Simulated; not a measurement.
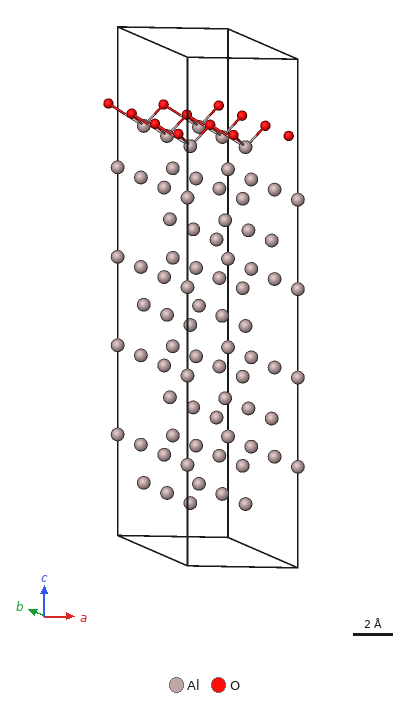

The structure as given in the input (ball-and-stick view of the 2 × 3 repeat of the cell, with the vacuum cut short, seen slightly off an axis; bonded neighbours outside the cell are drawn too). An atom can appear more than once, as a periodic image.

## Al9O: single-point calculation

Al9O (slab, 10 atoms in the cell), computed with DFT, PBE, plane waves, PAW, PAW set soft_1, no spin polarisation.

The structure derives from a Materials Project entry. Figures and captions count atoms from 1; the log counts them from 0 in places.

Output:
```
Engine: dft, x86_64-unknown-linux-gnu
Pseudopotentials: kind: paw
Pseudopotential: Al, paw, valence charge 3, recommended cutoff 420 eV (normal), [file]
Pseudopotential: O, paw, valence charge 6, recommended cutoff 420 eV (normal), [file]
Functional definition: PBE
  parameter kappa = 0.804
  parameter beta = 0.06672455060314922
  exchange = pbe_x(kappa = kappa, mu = beta*pi^2/3)
  correlation = pbe_c(beta = beta)
Crystal: 10 atoms, lattice volume = 241.598 Å³
Basis set: ecut = 420 eV, 4735 PW (Γ), exchange–correlation on 40×40×480 points (8 copies of the dense FFT grid, shifted against one another)
Bands: 27, of which v1, the nominal top of the filled ones, is band 17 counted from 1 (16 counted from 0)
Symmetry: 1 space group operations
Space group: P1 (ITA 1), of the structure as read, at distance tolerance 6.2e-5 Å
k-points: 41 of 81 (time reversal used)
Non-local potential: Al, projectors of the file, l = 0: 2, l = 1: 2, l = 2: 1
Non-local potential: O, projectors of the file, l = 0: 2, l = 1: 2, l = 2: 1
PAW form: soft (Blöchl's): semilocal exchange-correlation on the pseudo side does not see the compensation charge
PAW one-centre angular grid: Al, 110 points (default); XC on 64 Gauss nodes
PAW one-centre angular grid: O, 110 points (default); XC on 64 Gauss nodes
Initial density: superposition of atomic densities (neutral atoms: chi_scale 0, normalization atom)
Initial wavefunctions: pseudopotential atomic-orbital guess
Functional: x = pbe(κ = 0.804, μ = 0.2195149727645171), c = pbe(β = 0.06672455060314922)
SCF iter   1: F=—  HF=-5407.659517 eV  |F-HF|=—  |Δ(HF+E_count)|=         —  Δρ=5.84e-2  dr2=2.24e1  ethr=3.10e-3  p=0.000 e·Å  D=9.84e-8 V/Å  ΔV_dip=-0.00 eV  dr2_dipole=2.40e1  V_vac-E_F(+/−)=6.92/6.92 eV  ⟨swp⟩=9.3  Hψ=7561  notcnv=0  defer=3
efield: sawtooth ramp at fractional position 0.8848 (placed from the atoms, in the widest stretch of the axis that holds none; the zero of the levels goes with the place), width 0.0400; the density the first Hamiltonian is built on has a dipole p = 0.000 e·Å; the dipole correction subtracts the counter field D = 9.84e-8 V/Å, which shifts the + side's vacuum level by -0.00 eV against the − side's; the planar-averaged density in the ramp window peaks in size at 7.5e-7 e/Å³
preconditioner: auto → LDOS  [metal: Δε(μ)=0.025 eV  Ē_g=8.007 eV  σ=0.100 eV  W_gap=0.14  n_scr=20 (ndim 8)  ℏωp=13.3 eV  f_vac=0.303  D(μ)=4.38/eV (n_scr^D=18)  β→1.0]
SCF iter   2: F=—  HF=-5409.419140 eV  |F-HF|=—  |Δ(HF+E_count)|=    1.76e0  Δρ=1.27e-1  dr2=2.23e2  ethr=3.10e-3  p=-0.217 e·Å  D=-1.63e-1 V/Å  ΔV_dip=5.58 eV  dr2_dipole=2.05e2  V_vac-E_F(+/−)=8.04/2.46 eV  ⟨swp⟩=5.1  Hψ=3739  notcnv=0  defer=177  recentre
SCF iter   3: F=—  HF=-5405.725264 eV  |F-HF|=—  |Δ(HF+E_count)|=    3.69e0  Δρ=2.93e-2  dr2=9.67e0  ethr=3.10e-3  p=-0.018 e·Å  D=-1.33e-2 V/Å  ΔV_dip=0.45 eV  dr2_dipole=1.19e1  V_vac-E_F(+/−)=6.29/5.83 eV  ⟨swp⟩=3.8  Hψ=3343  notcnv=0  defer=171
SCF iter   4: F=—  HF=-5405.006381 eV  |F-HF|=—  |Δ(HF+E_count)|=   7.19e-1  Δρ=1.32e-2  dr2=2.49e0  ethr=3.10e-3  p=-0.074 e·Å  D=-5.51e-2 V/Å  ΔV_dip=1.89 eV  dr2_dipole=2.01e0  V_vac-E_F(+/−)=6.13/4.24 eV  ⟨swp⟩=2.6  Hψ=2201  notcnv=0  defer=180
SCF iter   5: F=—  HF=-5404.876792 eV  |F-HF|=—  |Δ(HF+E_count)|=   1.30e-1  Δρ=5.15e-3  dr2=8.70e-1  ethr=3.10e-3  p=-0.091 e·Å  D=-6.85e-2 V/Å  ΔV_dip=2.35 eV  dr2_dipole=6.63e-1  V_vac-E_F(+/−)=6.46/4.12 eV  ⟨swp⟩=1.2  Hψ=1427  notcnv=0  defer=187
SCF iter   6: F=—  HF=-5404.817165 eV  |F-HF|=—  |Δ(HF+E_count)|=   5.96e-2  Δρ=9.07e-4  dr2=1.13e-2  ethr=2.64e-3  p=-0.134 e·Å  D=-1.00e-1 V/Å  ΔV_dip=3.44 eV  dr2_dipole=1.68e-3  V_vac-E_F(+/−)=7.49/4.06 eV  ⟨swp⟩=2.3  Hψ=1091  notcnv=0  defer=189
SCF iter   7: F=—  HF=-5404.826777 eV  |F-HF|=—  |Δ(HF+E_count)|=   9.61e-3  Δρ=2.20e-3  dr2=1.16e-1  ethr=3.42e-5  p=-0.140 e·Å  D=-1.05e-1 V/Å  ΔV_dip=3.58 eV  dr2_dipole=1.03e-1  V_vac-E_F(+/−)=7.61/4.03 eV  ⟨swp⟩=2.9  Hψ=2513  notcnv=0  defer=190
SCF iter   8: F=—  HF=-5404.819733 eV  |F-HF|=—  |Δ(HF+E_count)|=   7.04e-3  Δρ=2.58e-4  dr2=1.55e-3  ethr=3.42e-5  p=-0.129 e·Å  D=-9.69e-2 V/Å  ΔV_dip=3.32 eV  dr2_dipole=1.32e-3  V_vac-E_F(+/−)=7.39/4.07 eV  ⟨swp⟩=2.1  Hψ=1451  notcnv=0  defer=190
SCF iter   9: F=—  HF=-5404.819706 eV  |F-HF|=—  |Δ(HF+E_count)|=   2.65e-5  Δρ=2.10e-4  dr2=1.16e-3  ethr=4.70e-6  p=-0.130 e·Å  D=-9.70e-2 V/Å  ΔV_dip=3.32 eV  dr2_dipole=9.78e-4  V_vac-E_F(+/−)=7.40/4.08 eV  ⟨swp⟩=1.4  Hψ=1510  notcnv=0  defer=190
SCF iter  10: F=—  HF=-5404.819619 eV  |F-HF|=—  |Δ(HF+E_count)|=   8.76e-5  Δρ=2.26e-5  dr2=2.35e-6  ethr=3.52e-6  p=-0.128 e·Å  D=-9.60e-2 V/Å  ΔV_dip=3.29 eV  dr2_dipole=6.62e-7  V_vac-E_F(+/−)=7.37/4.08 eV  ⟨swp⟩=2.0  Hψ=1247  notcnv=0  defer=190
SCF iter  11: F=—  HF=-5404.819643 eV  |F-HF|=—  |Δ(HF+E_count)|=   2.41e-5  Δρ=9.39e-6  dr2=6.63e-7  ethr=7.13e-9  p=-0.128 e·Å  D=-9.60e-2 V/Å  ΔV_dip=3.29 eV  dr2_dipole=3.21e-7  V_vac-E_F(+/−)=7.37/4.08 eV  ⟨swp⟩=3.5  Hψ=2274  notcnv=0  defer=190
SCF iter  12: F=-5404.819643 eV  HF=-5404.819643 eV  |F-HF|=1.35e-9  |Δ(HF+E_count)|=   2.36e-8  Δρ=1.57e-6  dr2=2.03e-8  ethr=3.03e-10  p=-0.128 e·Å  D=-9.60e-2 V/Å  ΔV_dip=3.29 eV  dr2_dipole=2.82e-10  V_vac-E_F(+/−)=7.37/4.08 eV  ⟨swp⟩=18.2  Hψ=9279  notcnv=0
SCF 1 converged in 12 iterations: F = -5404.819643 eV  dr2 = 2.03e-8
  greatest PAW one-centre occupation: 0.875 electrons in one spin orbital (limit 2), on the O atom at site 9 (counted from 0), in its partial waves of l = 0
```

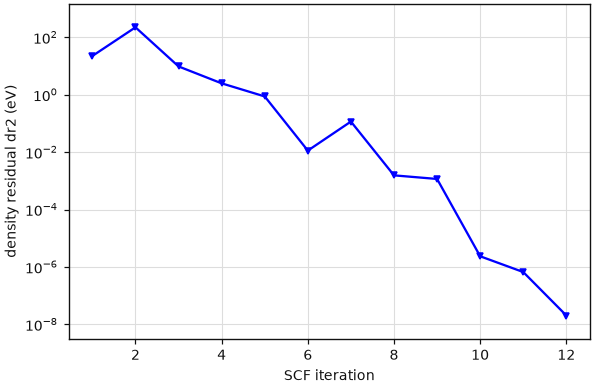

Convergence of the self-consistent field: density residual dr2 against the SCF iteration. The residual falls unevenly and jumps up by a factor of two or more 2 times on the way down.

```
SCF converged after 12 iterations
Free energy (F): -5404.819643 eV
Harris-Foulkes:  -5404.819643 eV  (|F-HF|=1.35e-9)
Internal energy: -5404.793525 eV  (E = F + TS)
E sigma→0 (E₀):  -5404.806584 eV
Entropy (-TS):   -0.026118 eV (-2.612 meV/atom)
Fermi energy:    2.963858 eV
Dipole field:    D = -0.096018 V/Å  (p = -0.128198 e·Å, saw-weighted, corrected)
Work function:   Φ+ = 7.3708 eV   Φ− = 4.0812 eV
Levels:          The Fermi level and band energies are counted from a zero that moves with the ramp; work functions are not
--- Per-component energies (eV) ---
  E_band       = -72.053917
  E_kinetic    = 372.815214
  E_local      = -8784.147745  (includes V_loc(G=0)·N_el)
  E_nonlocal   = 142.797523
  E_hartree    = 4310.215337
  E_xc         = -410.498595
  E_vxc        = -353.372285  (∫ρ·V_xc dr)
  E_paw        = -4387.584967  (= ΣΔE_a)
  E_vpaw       = -74.983775  (= ΣTr[D̂ρ^β])
  E_aug_tail   = 0.000745  (compensation charges beyond the density's cutoff)
  E_efield     = 0.006155  (sawtooth field / dipole correction)
  E_vefield    = 4.404432  (∫n·V_field dr)
  E_ewald      = 3351.602810
  E_smearing   = -0.026118  (= −TS)
  E_closure    = -0.000000  (closes the sum)
  Σ components = -5404.819643   (vs F -5404.819643, Δ=0.00e0)
--- Forces (eV/Å), atoms counted from 1 ---
  atom   1  Al    -0.00224432     0.00027788    -0.06894663
  atom   2  Al     0.00308888    -0.00096181     0.03990402
  atom   3  Al     0.00165353     0.00088878    -0.04677648
  atom   4  Al    -0.00092866     0.00079391     0.02603878
  atom   5  Al     0.00504798     0.00201894     0.01115000
  atom   6  Al    -0.02030413    -0.00109284     0.12217123
  atom   7  Al     0.00303442    -0.00122371    -0.16737300
  atom   8  Al     0.11536469    -0.00196162     0.05993524
  atom   9  Al    -4.41081074    -3.48442866     0.02327926
  atom  10  O      4.30609821     3.48568855     0.00058649
  max |Σ_I F_I| component: 3.11e-5 eV/Å
--- Band table (eV; the first three rows and the last of 41) ---
  k-point 0: bands = ["-16.3043", "-8.0816", "-7.8108", "-7.4282", "-6.8345", "-6.0934", "-5.2501", "-4.2559", "-3.1640", "-1.9634", "-0.8551", "0.1174", "0.4639", "1.2351", "1.8338", "3.3345", "4.8509", "6.2131", "7.1762", "8.1752", "9.1157", "10.1913", "10.2309", "11.5234", "12.1250", "13.3681", "13.7304"]
  k-point 1: bands = ["-16.1960", "-7.7833", "-7.5137", "-7.1328", "-6.5414", "-5.8044", "-4.9667", "-3.9789", "-2.8978", "-1.7059", "-0.6244", "-0.2899", "0.6728", "1.0092", "2.1008", "3.6173", "5.1442", "6.5108", "7.4776", "8.4720", "9.3774", "10.1113", "10.1818", "10.4051", "10.5501", "10.7816", "11.1714"]
  k-point 2: bands = ["-15.9078", "-6.8923", "-6.6266", "-6.2517", "-5.6684", "-4.9473", "-4.1321", "-3.1738", "-2.1503", "-1.2998", "-0.9286", "0.0622", "0.6253", "1.4252", "2.8340", "4.3435", "5.7792", "5.9759", "6.3651", "6.6529", "7.2097", "7.4724", "7.8423", "8.4130", "8.6037", "9.4110", "9.4918"]
  k-point 40: bands = ["-15.3631", "-4.2574", "-4.0319", "-3.7293", "-3.3290", "-2.8829", "-2.2585", "-1.5881", "-0.8549", "-0.0726", "-0.0436", "0.6550", "1.2212", "1.2831", "1.5788", "1.9086", "2.5353", "2.9622", "3.6878", "3.8221", "4.6722", "5.0999", "5.5902", "6.0398", "6.3078", "6.4927", "6.9387"]
```

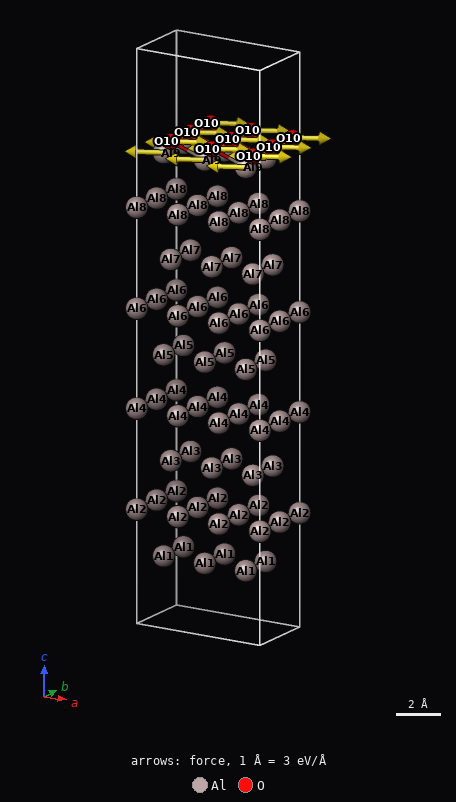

Forces on the atoms as yellow arrows (ball-and-stick view of the 3 × 2 repeat of the cell, with the vacuum cut short, seen slightly off an axis; atoms are numbered from 1 in the order of the input); the smallest are left out. The largest act on Al9 (5.62 eV/Å); O10 (5.54 eV/Å). The geometry is not a stationary point of this energy.

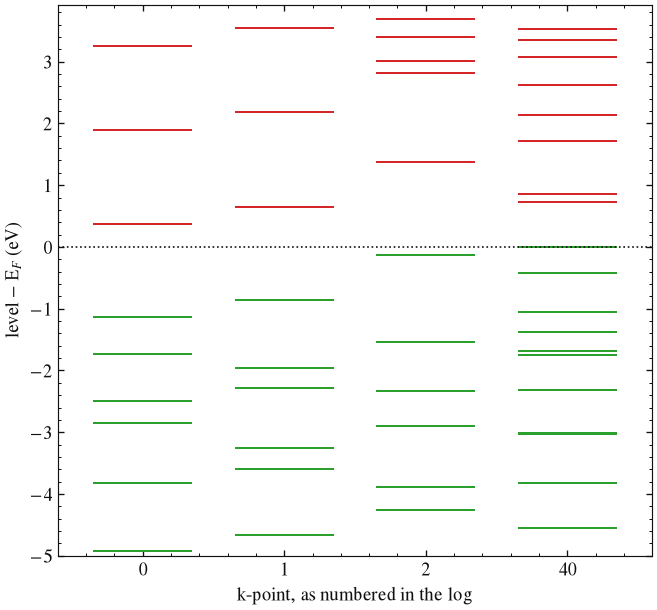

Kohn–Sham levels near the Fermi level (dotted) at the few k-points that the log prints; levels within 0.02 eV of each other stand side by side. The system is metallic on the full mesh.

This output came from the following input.

Input:
```yaml
crystal:
  lattice:
    - [2.8535431555, 0.0, 0.0]
    - [-1.4267715777, 2.4712408634, 0.0]
    - [0.0, 0.0, 34.2605579378]
  atoms:
    - { symbol: Al, position: [0.3333333333, 0.6666666667, 0.116752331] }
    - { symbol: Al, position: [0.0, 0.0, 0.1852090283] }
    - { symbol: Al, position: [0.6666666667, 0.3333333333, 0.2536657256] }
    - { symbol: Al, position: [0.0, 0.0, 0.3221224229] }
    - { symbol: Al, position: [0.3333333333, 0.6666666667, 0.3899858424] }
    - { symbol: Al, position: [0.0, 0.0, 0.457816857] }
    - { symbol: Al, position: [0.6666666667, 0.3333333333, 0.5268325032] }
    - { symbol: Al, position: [0.0, 0.0, 0.5950901729] }
    - { symbol: Al, position: [0.3333333333, 0.6666666667, 0.6643370484] }
    - { symbol: O, position: [0.8333333333, 1.0, 0.6927499246] }
basis:
  ecutwfc: 420
kpoints:
  mp_grid: { grid: [9, 9, 1] }
hamiltonian:
  xc: pbe
  pseudopotentials: { kind: paw, paw: { folder: soft_1 } }
scf:
  occupations: { method: gaussian, width: 0.1 }
output:
  forces: true
  eigenvalues: true
efield:
  axis: 3
  dipole_correction: true
  ramp_width: 0.04
```

Launch command:
```bash
dft run input.yaml --threads 1 --pin off --max-ram 3072MiB --backend cpu --events-out ev --progress --plain --runs-dir out
```

Results in brief:

```tsv
quantity	value
outcome	converged
electrons treated	33
free energy	−5404.8196 eV
Fermi energy	2.964 eV
gap on the k-point mesh	none (metallic)
largest force (length of the vector)	5.621 eV/Å
hardware	1 thread of Intel Xeon (Sapphire Rapids), 16 GiB of memory available, shared host
wall time	16 s
peak memory	0.56 GiB
```

The cell holds an odd number of electrons but the run has no spin polarisation.
